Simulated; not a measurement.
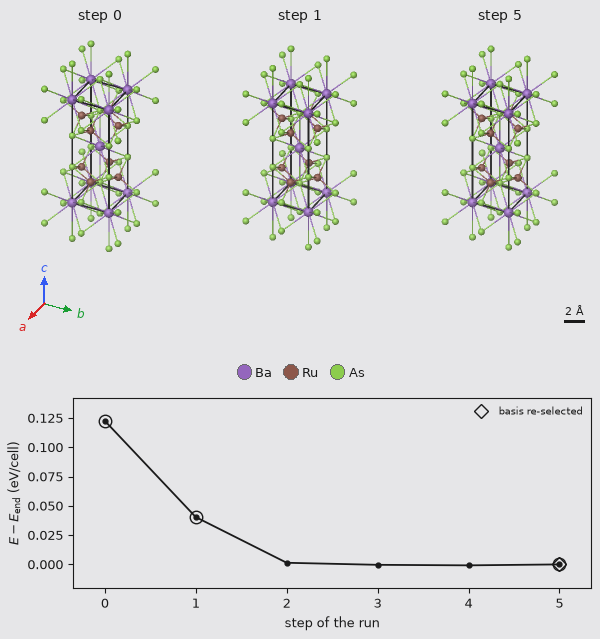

Frames of a relaxation of a crystal of BaAs₂Ru₂ (set up in I4/mmm), marked on the history of the run. The picture is a ball-and-stick view of the conventional cell (2 times the calculation's cell), seen from a free direction. Lengths and directions refer to the drawn axes.

The run lets cell and atoms move.

Level of theory: Kohn-Sham DFT of a periodic cell, LDA, built-in PAW.

The input:
```yaml
crystal:
  lattice:
    - [-2.0856048413, 2.0856048413, 6.2124597899]
    - [2.0856048413, -2.0856048413, 6.2124597899]
    - [2.0856048413, 2.0856048413, -6.2124597899]
  atoms:
    - { symbol: Ba, position: [0.0, 0.0, 0.0] }
    - { symbol: Ru, position: [0.25, 0.75, 0.5] }
    - { symbol: Ru, position: [0.75, 0.25, 0.5] }
    - { symbol: As, position: [0.34863274, 0.34863274, 0.0] }
    - { symbol: As, position: [0.65136726, 0.65136726, 0.0] }
hamiltonian:
  xc: lda
  pseudopotentials: { kind: paw }
kpoints:
  mp_grid: { grid: [9, 9, 9] }
scf:
  occupations: { method: fermi_dirac, width: 0.05 }
output:
  forces: true
  stress: true
relax:
  f_tol: 0.01
  max_steps: 40
  cell: { stress_tol: 0.05 }
```

Command:
```bash
dft run input.yaml --threads 2 --pin off --max-ram 5632MiB --backend cpu --events-out ev --progress --plain --runs-dir out
```

Describe the path.

Answer. The largest moves relative to the cell, 0.046 Å, are those of As atoms. Ru and Ba stay in place. Cell: a = b 4.171 → 4.114 Å (−1.4 %), c 12.425 → 11.930 Å (−4.0 %). Volume −6.6 %. Some distances before and after: As–Ba 4.332 → 4.205 Å, As–Ba 3.498 → 3.400 Å, Ru–Ru 2.949 → 2.909 Å, As–Ru 2.419 → 2.393 Å. The space group stays I4/mmm (No. 139). Over 4 accepted moves (5 points after the start) the energy falls by 0.123 eV per cell of the calculation. The largest force component goes from 0.17 to 0.00023 eV/Å. The pressure goes from −5.68 to 0.01 GPa. At 1 point the geometry stayed and the basis and grid were re-selected for the new cell (energy shift of 0.8 meV per cell of the calculation at most each time). Cost: 17 s on 2 threads of AMD EPYC 9R45 96-Core Processor (Zen 5), on a shared host, peak memory 0.65 GiB. Energy changes below include the shifts from bases selected anew. From step 0 to 1: As atoms move most (0.09 Å), volume −9.4 %, energy −82.2 meV per cell of the calculation. From step 1 to 5: As atoms move most (0.04 Å), volume +3.1 %, energy −40.4 meV per cell of the calculation.

```csv
step,"E − E(0), meV/atom","largest force component, eV/Å","pressure, GPa","volume, Å³/atom",note
0,0.00,0.1685,-5.68,21.618,
1,-16.43,0.2197,2.97,19.582,
2,-24.23,0.0540,-0.46,20.313,
3,-24.58,0.0239,-0.12,20.230,
4,-24.67,0.0000,0.02,20.187,
5,-24.51,0.0002,0.01,20.187,"same geometry, new basis"
```
